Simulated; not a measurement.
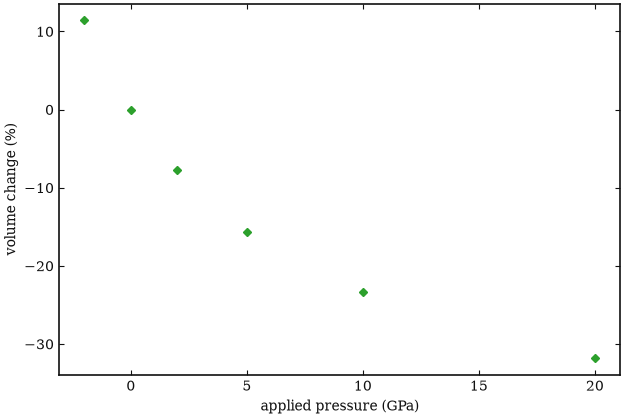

Method: volume, enthalpy and cell of a crystal along a series of hydrostatic pressures at zero temperature, keeping its symmetry; changes are against the given cell; the k mesh follows the cell and the gap; plane waves with PAW datasets, Γ-centred k mesh. Level: LDA, no spin polarisation.

- wave cutoff: 420 eV
- occupations: Gaussian
- k mesh at zero pressure: 4×6×6
- smearing width at zero pressure: 0.02 eV

The given structure:
```
CELL_PARAMETERS angstrom
8.25300 0.00000 0.00000
0.00000 4.38130 2.47880
0.00000 -4.38130 2.47880
ATOMIC_POSITIONS crystal
Si 0.93740 0.66900 0.34000
Si 0.43740 0.34000 0.66900
Si 0.56260 0.66900 0.34000
Si 0.06260 0.34000 0.66900
O 0.00000 0.60370 0.60370
O 0.54310 0.03210 0.46430
O 0.25000 0.26080 0.57510
O 0.45690 0.46430 0.03210
O 0.75000 0.57510 0.26080
O 0.04310 0.46430 0.03210
O 0.50000 0.60370 0.60370
O 0.95690 0.03210 0.46430
```

Caption: Volume change against applied pressure for SiO₂, space group Ama2 (No. 40).

The volume change falls from 11.41 % at applied pressure −2 GPa to −31.83 % at 20 GPa.

Cost: 6 timed runs behind this (inputs of 12 atoms) took 3.7 to 8.4 min of wall time each (median 3.8 min), on 2 threads of Intel Xeon at 2.5 GHz (Skylake/Cascade Lake). Among them: LDA cell relaxation, 3.8 min. The hosts were shared, so the times are rough. The program was a development build.
